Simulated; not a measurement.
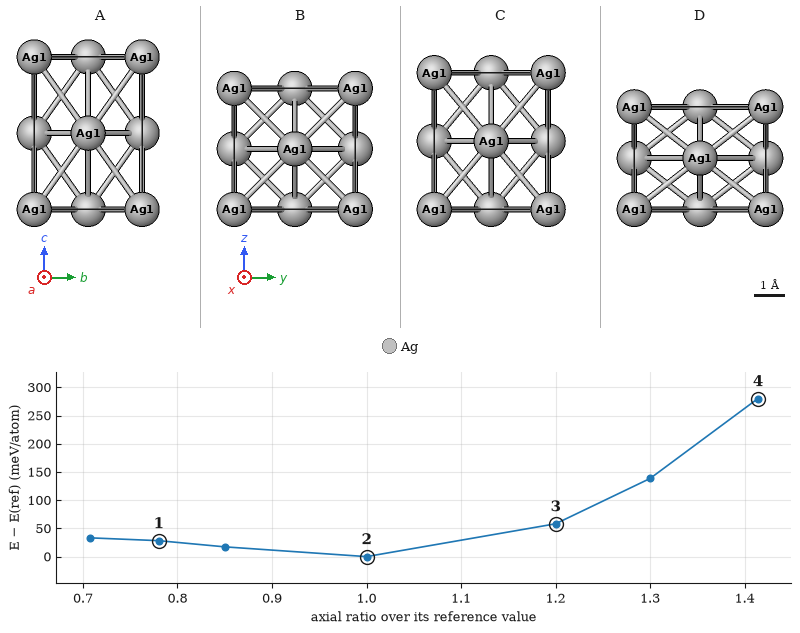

Crystalline Ag (Fm-3m): the ratio of the cell's length along z to its lengths across, counted as 1 for the reference, is changed at fixed volume (a tetragonal or Bain path), with the atoms kept at their fractional coordinates. x, y and z are the Cartesian axes of the input. The frames are shuffled; the numbered points of the plot belong to them. Style: ball-and-stick. Shown: the conventional cell (4 times the calculation's cell), along the a axis. Lengths and directions refer to the drawn axes.

All numbers below come from DFT r2SCAN, scalar-relativistic, plane waves, PAW. (plane-wave cutoff 500 eV; k-point mesh 28 × 28 × 28; occupations gaussian; smearing width 0.15 eV; no spin polarisation). Energies (free energies at the smearing named) are counted from the relaxed crystal.

Which frame belongs to which numbered point?

Answer. Point 1 is frame D (the relative ratio 0.78, 28.3 meV/atom); 2 is frame B (the relative ratio 1.00, 0.0 meV/atom); 3 is frame C (the relative ratio 1.20, 58.1 meV/atom); 4 is frame A (the relative ratio 1.414, 280.0 meV/atom). Of the computed points the lowest is at the relative ratio 1.00, 0.0 meV/atom. The end points stand at 33.3 meV/atom (0.707) and 280.0 meV/atom (1.414). The distortion takes the space group from Fm-3m to I4/mmm, except for Im-3m at 0.707. At the relative ratio 1.414 the cell of the drawing goes a 4.104 → 3.657 Å, b 4.104 → 3.657 Å, c 4.104 → 5.170 Å.

Run times: 7 of the runs behind this (r2SCAN single point) took 23 to 54 s of wall time each (median 52 s), on one thread of Intel Xeon Platinum 8259CL (Skylake/Cascade Lake). Launch command: `dft run input.yaml --threads 1 --pin off --max-ram 2560MiB --backend cpu --events-out ev --progress --plain --runs-dir out`. The hosts were shared, so the times are rough. The program was a development build.
